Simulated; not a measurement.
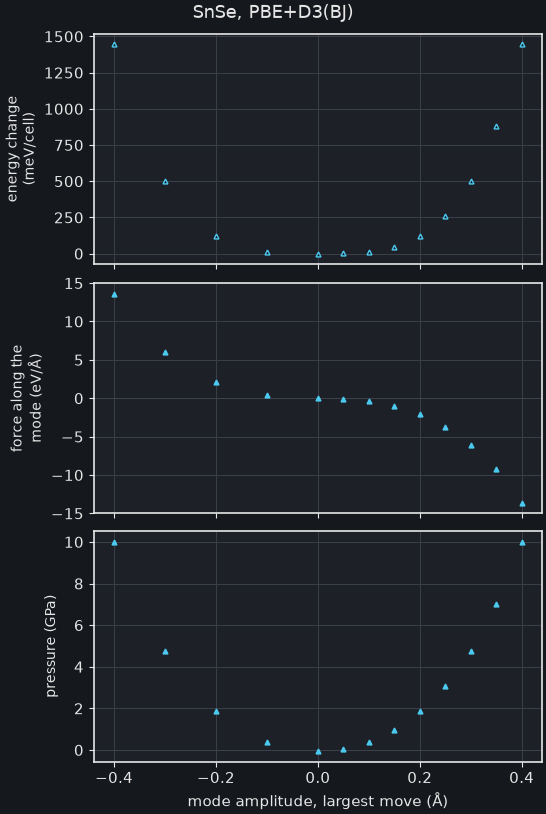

The figure shows the energy change, force along the mode and pressure against mode amplitude for SnSe, space group Fm-3m (No. 225).

Structure:
```xyz
4
Lattice="0.0000 -2.9888 -2.9888 0.0000 2.9888 -2.9888 5.9775 0.0000 0.0000" Properties=species:S:1:pos:R:3 pbc="T T T"
Sn    2.9888    0.0000   -2.9888
Sn    0.0000    0.0000    0.0000
Se    0.0000    0.0000   -2.9888
Se    2.9888    0.0000    0.0000
```

Displacement pattern for amplitude 1 (x, y, z for each atom, in the order of the cell):
```
atom     x      y     z
 Sn1  0.00  -0.67  0.00
 Sn2  0.00  -0.67  0.00
 Se3  0.00   1.00  0.00
 Se4  0.00   1.00  0.00
```

Method: a normal mode of the cell frozen into a crystal at growing amplitude, by plane-wave density functional theory with PAW datasets, free energies less that of the undisturbed cell, pressure positive in compression; scalar-relativistic. Level: PBE with D3(BJ), no spin polarisation.

```tsv
setting	value
wave cutoff	420 eV
k mesh	8×8×6
occupations	Gaussian
smearing width	0.05 eV
k shift	(0, 0, 0) (mesh steps)
start	relaxed
```

The points at mode amplitude −0.3, −0.1, 0.2 and 0.4 follow from computed ones by symmetry.

> Is the starting structure at a minimum along this coordinate?

Yes: the energy rises on both sides of the starting structure, which is therefore a minimum along this path.

> What does the force along the mode do across the range?

It falls from 13.6 eV/Å at mode amplitude −0.40 Å to −13.6 eV/Å at 0.40 Å, and changes sign near 0.00 Å.

The computed values:

```csv
"mode amplitude, largest move (Å)",energy change (meV/cell),force along the mode (eV/Å),pressure (GPa)
-0.40,1446.5,13.6,10.0
-0.30,501.2,6.0,4.8
-0.20,120.3,2.1,1.9
-0.10,13.3,0.4,0.4
0.00,0.0,0.0,-0.1
0.05,2.2,-0.1,0.1
0.10,13.3,-0.4,0.4
0.15,46.1,-1.0,1.0
0.20,120.3,-2.1,1.9
0.25,261.4,-3.7,3.1
0.30,501.2,-6.0,4.8
0.35,879.3,-9.3,7.0
0.40,1446.5,-13.6,10.0
```

Timing: 9 of the runs behind this (PBE+D3(BJ) single point; inputs of 4 atoms) took 13 to 27 s of wall time each (median 22 s), on 2 threads of AMD EPYC (Zen 3). Launch command: `dft run input.yaml --threads 2 --pin off --max-ram 5120MiB --backend cpu --events-out ev --progress --plain --runs-dir out`. The hosts were shared, so the times are rough. The program was a development build.
